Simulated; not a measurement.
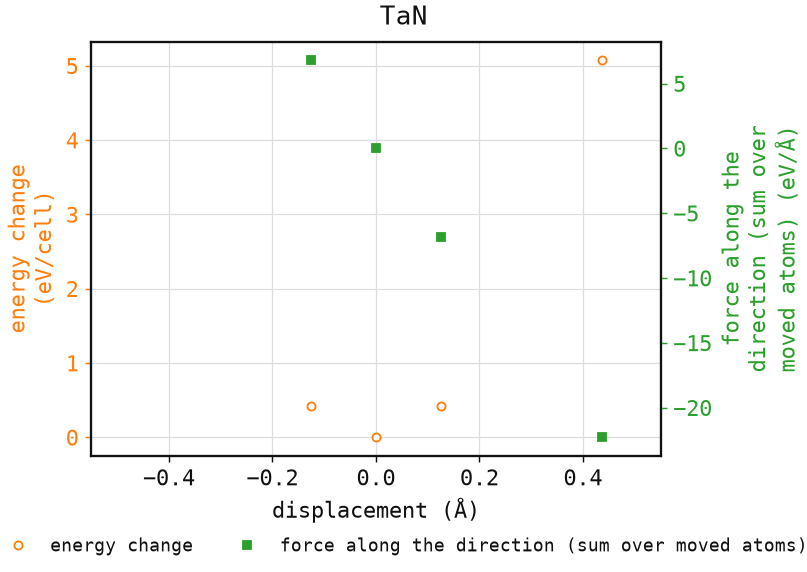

The figure shows the energy change and force along the direction (sum over moved atoms) against displacement for TaN, space group P-62m (No. 189).

The given structure:
```yaml
crystal:
  lattice:
    - [5.17892, 0.00000, 0.00000]
    - [-2.58946, 4.48508, 0.00000]
    - [0.00000, 0.00000, 2.89600]
  atoms:
    - { symbol: Ta, position: [0.33333, 0.66667, 0.50000] }
    - { symbol: Ta, position: [0.66667, 0.33333, 0.50000] }
    - { symbol: Ta, position: [0.00000, 0.00000, 0.00000] }
    - { symbol: N, position: [0.39337, 0.00000, 0.00000] }
    - { symbol: N, position: [0.60663, 0.60663, 0.00000] }
    - { symbol: N, position: [0.00000, 0.39337, 0.00000] }
```

Calculation: all atoms of one element of a crystal moved along a line, all else fixed, by plane-wave density functional theory with PAW datasets, free energies less that of the undisturbed cell; scalar-relativistic. Level: PBEsol, no spin polarisation.

```csv
setting,value
wave cutoff,420 eV
k mesh,12×12×16
occupations,Gaussian
smearing width,0.15 eV
k shift,"(0, 0, 0) (mesh steps)"
start,relaxed
moved element,Ta
direction,"(0, 1, 0) (Cartesian unit vector)"
```

The points at displacement −0.375, −0.125, 0.25 and 0.5 follow from computed ones by symmetry.

The points at displacement −0.5000 Å, −0.3750 Å, −0.2500 Å, 0.2500 Å, 0.3750 Å and 0.5000 Å are left out of the plot. What values does the calculation give there?

```json
{"displacement (Å)": "-0.5000", "energy change (eV/cell)": "6.55", "force along the direction (sum over moved atoms) (eV/Å)": "24.9"}
{"displacement (Å)": "-0.3750", "energy change (eV/cell)": "3.76", "force along the direction (sum over moved atoms) (eV/Å)": "19.6"}
{"displacement (Å)": "-0.2500", "energy change (eV/cell)": "1.69", "force along the direction (sum over moved atoms) (eV/Å)": "13.4"}
{"displacement (Å)": "0.2500", "energy change (eV/cell)": "1.69", "force along the direction (sum over moved atoms) (eV/Å)": "-13.4"}
{"displacement (Å)": "0.3750", "energy change (eV/cell)": "3.76", "force along the direction (sum over moved atoms) (eV/Å)": "-19.6"}
{"displacement (Å)": "0.5000", "energy change (eV/cell)": "6.55", "force along the direction (sum over moved atoms) (eV/Å)": "-24.9"}
```

Limits of the calculation: atoms far too close at some points of the scan.

Cost: 6 of the runs behind this (PBEsol single point; inputs of 6 atoms) needed 75 s to 5.2 min of wall time each (median 3.6 min), on one thread of Arm Neoverse N1. Launch command: `dft run input.yaml --threads 1 --pin off --max-ram 2560MiB --backend cpu --events-out ev --progress --plain --runs-dir out`. The hosts were shared, and the program was a development build.
